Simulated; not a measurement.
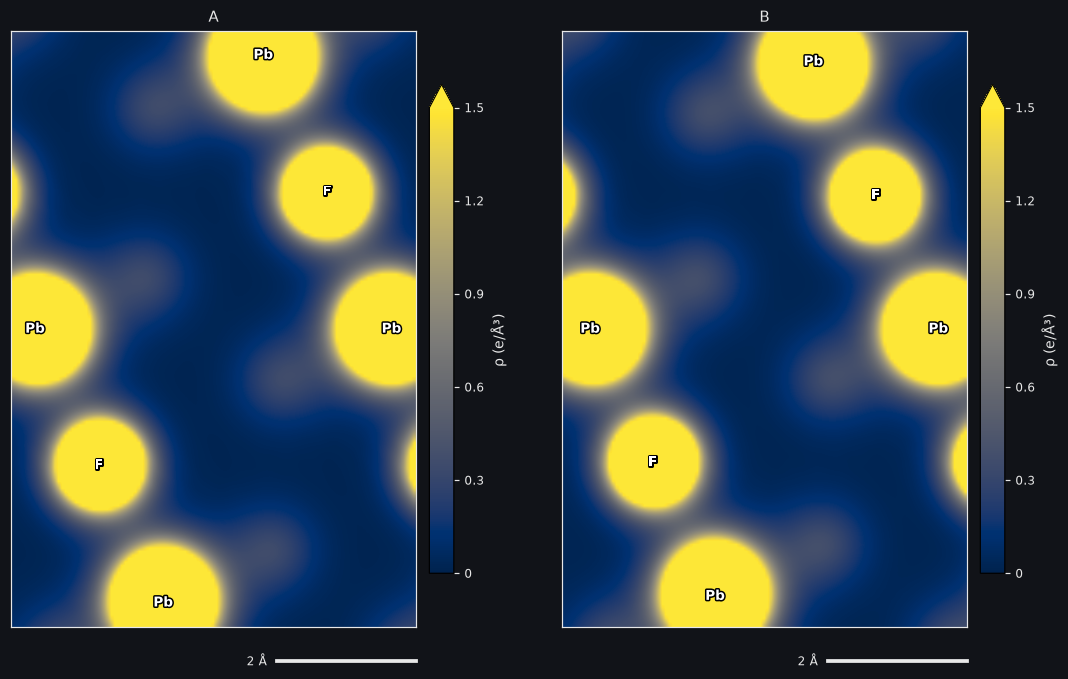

PbF$_{4}$. The valence electron density of two cells that differ in size, on the (011̄) plane of each (indices in the axes of the calculation cell), at one length scale and on one colour scale; one has 14.5 and the other 15.6 Å³ an atom.

Method: DFT PBE+D3(BJ), scalar-relativistic, plane waves, PAW.

The density is the valence pseudo-density of a PAW calculation; it isn't the true density close to the nuclei.

Which panel shows the smaller cell, and what does the compression change?

Panel B is the smaller cell, by 7 % in volume. From the larger cell to the smaller, Pb–F goes from 2.18 to 2.12 Å, and the density at its midpoint from 0.55 to 0.61 e/Å³; the pressure goes from 0.0 to 6 GPa; the Kohn–Sham gap goes from 2.0 eV to 2.2 eV.

Of two timed runs behind this (PBE+D3(BJ) single point; inputs of 5 atoms), the shorter took 26 s of wall time and the longer 2.3 min, on one thread of Arm Neoverse N1. The hosts were shared, and the program was a development build.
